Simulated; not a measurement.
Cell and atoms:

```xyz
12
Lattice="5.5202 0.0000 0.0000 0.0000 5.5202 0.0000 0.0000 0.0000 5.5202" Properties=species:S:1:pos:R:3 pbc="T T T"
Hg    0.0000    0.0000    0.0000
F     1.3800    4.1401    4.1401
F     1.3800    1.3800    4.1401
Hg    0.0000    2.7601    2.7601
F     1.3800    1.3800    1.3800
F     1.3800    4.1401    1.3800
Hg    2.7601    0.0000    2.7601
F     4.1401    4.1401    1.3800
F     4.1401    1.3800    1.3800
Hg    2.7601    2.7601    0.0000
F     4.1401    1.3800    4.1401
F     4.1401    4.1401    4.1401
```

> What does this file describe?

The material is HgF₂. Symmetry: Fm-3m (No. 225), face-centred cubic lattice. The arrangement is known as fluorite (CaF₂ type). Content of the cell: 4 Hg, 8 F (Z = 4). Hg bonds to eight F in a cubic arrangement at 2.39 Å. F is coordinated by four Hg in a tetrahedral arrangement at 2.39 Å. The bonds build a three-dimensional framework.

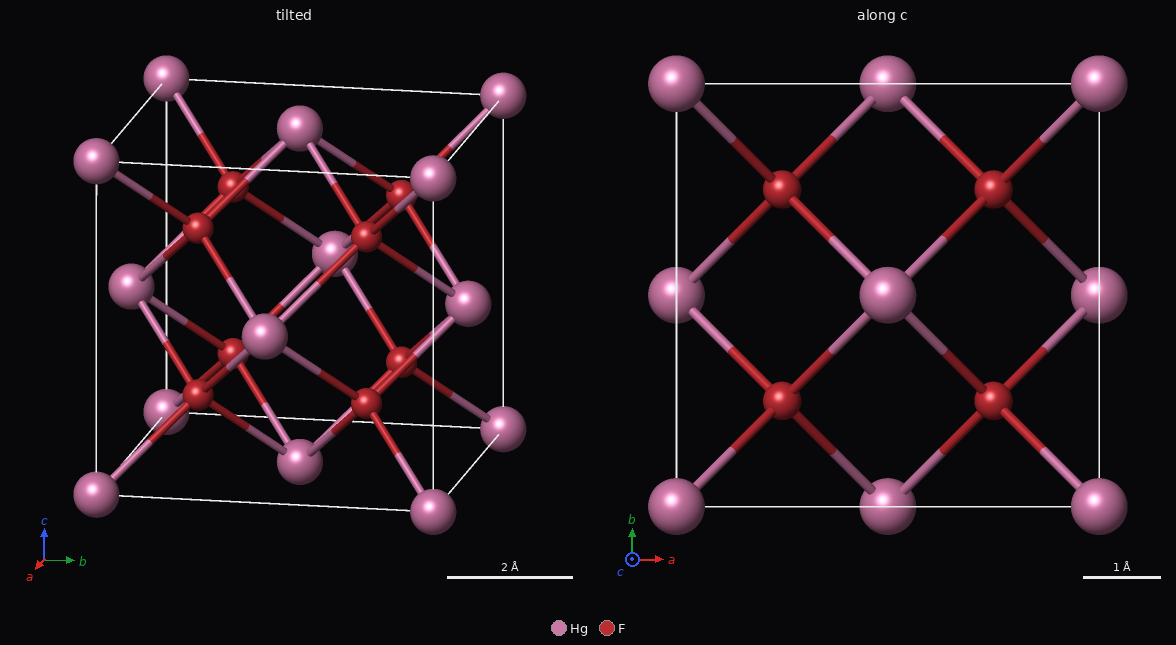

We look at a ball-and-stick model of the crystal slightly off an axis and along the c axis. One conventional unit cell is framed, with atoms on its boundary repeated.

The structure was taken from a structure as deposited in the Crystallography Open Database. Earlier steps of the study may have refined or changed the cell and positions. It was run through an electronic-structure code as a DFT input.

At this level of theory the cell isn't at rest (compressed, at 7 GPa), so its distances can differ from those at equilibrium, the more so the softer the solid.

The PBE single point behind this (3 atoms in its input) took 0.44 s on 4 threads (processor not recorded). Launch command: `dft run input.yaml --threads 4 --pin off --max-ram 3686MiB --backend cpu --events-out ev --progress --plain --runs-dir out`. The program was a development build.
